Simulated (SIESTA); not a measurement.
**A series of single points on SiO2**

System: SiO2 (P3₁21, 9 atoms in the cell).
Method: Kohn-Sham DFT of a periodic cell, LDA, PseudoDojo 0.4 standard, converted to PSML, no spin polarisation (SIESTA 5.4.2).

The 7 runs differ only in the geometry, by an even scaling of the cell at fixed fractional positions. The structure derives from a Materials Project entry.

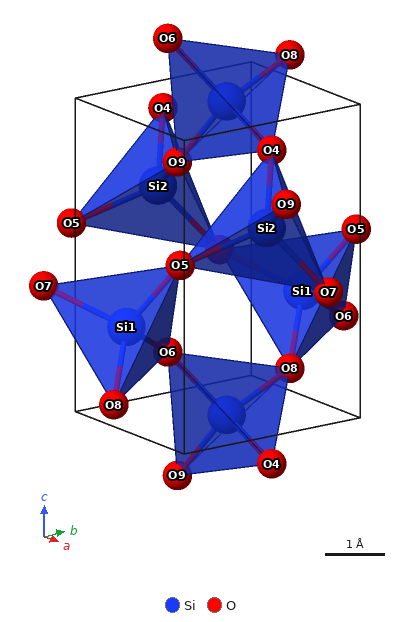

Figure 1. The structure of run 4 (polyhedral view of the cell of the calculation, seen slightly off an axis; polyhedra are completed across the faces of the cell; atoms are numbered from 1 in the order of the input). An atom can appear more than once, as a periodic image.

## Input of run 4
```
SystemName                      SiO2
SystemLabel                     SiO2
NumberOfSpecies                 2
NumberOfAtoms                   9
%block ChemicalSpeciesLabel
  1  14 Si
  2   8 O
%endblock ChemicalSpeciesLabel

LatticeConstant                 1.0 Ang
%block LatticeVectors
     4.9149661767     0.0000000000     0.0000000000
    -2.4574830884     4.2564855678     0.0000000000
     0.0000000000     0.0000000000     5.4313011400
%endblock LatticeVectors
AtomicCoordinatesFormat         Fractional
%block AtomicCoordinatesAndAtomicSpecies
     0.4689114100     0.0000000000     0.3333333333  1  Si
     0.0000000000     0.4689114100     0.6666666667  1  Si
     0.5310885900     0.5310885900     0.0000000000  1  Si
     0.8558288200     0.5866057100     0.8817756867  2  O
     0.7307768900     0.1441711800     0.5484423533  2  O
     0.4133942900     0.2692231100     0.2151090200  2  O
     0.1441711800     0.7307768900     0.4515576467  2  O
     0.5866057100     0.8558288200     0.1182243133  2  O
     0.2692231100     0.4133942900     0.7848909800  2  O
%endblock AtomicCoordinatesAndAtomicSpecies

%block kgrid.MonkhorstPack
    4   0   0  0.0
    0   4   0  0.0
    0   0   4  0.0
%endblock kgrid.MonkhorstPack
XC.Functional                   LDA
XC.Authors                      PW92
PAO.BasisSize                   DZP
PAO.EnergyShift                 0.003 Ry
Mesh.Cutoff                     800 Ry
OccupationFunction              FD
ElectronicTemperature           0.05 eV
MaxSCFIterations                120
SCF.MustConverge                false
SCF.Mixer.Method                Pulay
SCF.Mixer.Weight                0.25
SCF.Mixer.History               8
SCF.DM.Tolerance                5.0e-05
SCF.H.Tolerance                 1.0e-03 eV
WriteForces                     true
Charge.Mulliken                 end
```

Command:
```bash
siesta SiO2.fdf > SiO2.out 2>&1
```

Run 6 differs from it as follows:
```diff
-     4.9149661767     0.0000000000     0.0000000000
-    -2.4574830884     4.2564855678     0.0000000000
-     0.0000000000     0.0000000000     5.4313011400
+     4.9796442014     0.0000000000     0.0000000000
+    -2.4898221007     4.3124983802     0.0000000000
+     0.0000000000     0.0000000000     5.5027738250
```

## Results, with one run withheld

| run | volume per atom (Å³) | free energy per atom, from the lowest run given (meV) | pressure (GPa) | gap on the mesh (eV) |
| --- | --- | --- | --- | --- |
| 1 | 11.868 | 24.56 | 11.94 | 6.37 |
| 2 | 12.120 | 9.54 | 7.22 | 6.22 |
| 3 | 12.373 | 1.58 | 2.97 | 6.06 |
| 4 | 12.625 | 0.00 | −0.88 | 5.91 |
| 5 | 12.878 | 4.18 | −4.36 | 5.74 |
| 6 | 13.130 | ? | ? | ? |
| 7 | 13.383 | 27.69 | −10.34 | 5.41 |

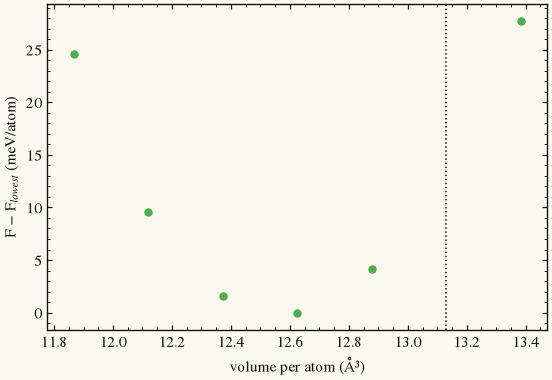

Figure 2. Free energy per atom of the runs given; the dotted line marks run 6.

Estimate the energy of run 6 from the others.

A cubic polynomial in V^(−2/3) (the Birch–Murnaghan form), fitted to the 6 runs given, misses them by at most 0.01 meV per atom. With x = V^(−2/3) − 0.18542 Å⁻², it reads F = −0.098135 + 378.2 x + 4.8033e+05 x² + 83117 x³ (meV per atom). At run 6 it gives 13.56 meV per atom, and the run itself gives 13.58. The slope of the fit gives a pressure −dF/dV of −7.50 GPa there, and the run prints −7.51 GPa. The fit has its minimum at 12.565 Å³ per atom, where V d²F/dV² gives 186 GPa. Cell shape and fractional positions are held, so this is the stiffness under even scaling; the relaxed bulk modulus wasn't computed. The gap on the mesh goes, without turning, from 6.37 eV in run 1 to 5.41 eV in run 7; run 6 has 5.58 eV. These are gaps of this functional on this mesh, which can miss the band edges; they aren't the measured gap.

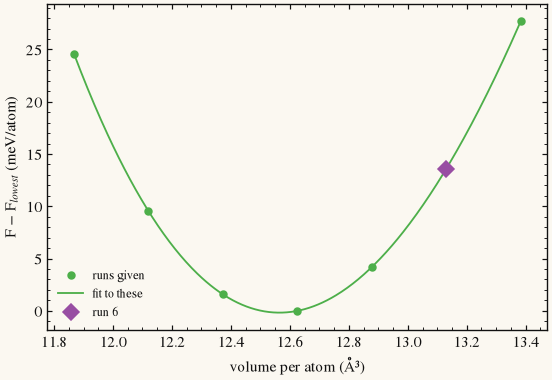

Figure 3. The fit and the withheld run.

## Some lines of the output (run 6)
```
[...]
outcell: Cell volume (Ang**3)        :    118.1705
stepf: Fermi-Dirac step function
siesta: Etot    =     -3042.380464
siesta: FreeEng =     -3042.380464
        iscf     Eharris(eV)        E_KS(eV)     FreeEng(eV)     dDmax    Ef(eV) dHmax(eV)
siesta: E_KS(eV) =            -3052.4383
siesta: E_KS - E_eggbox =     -3052.4383
siesta: Etot    =     -3052.438300
siesta: FreeEng =     -3052.438300
siesta:         Fermi =      -5.869672
siesta: Cell volume =        118.170459 Ang**3
    Orbital volume contribution        =           5.081554 eV
```

Notes: Points of doubt noted for this run: mulliken charges of long orbitals. With a small basis of atomic orbitals these values can differ much from converged plane-wave results.

Timing: 7 timed runs behind this (LDA single point; inputs of 9 atoms) took 88 s to 1.8 min of wall time each (median 97 s), on one thread of Arm Neoverse V1. The hosts were shared with other jobs, which can slow a run.
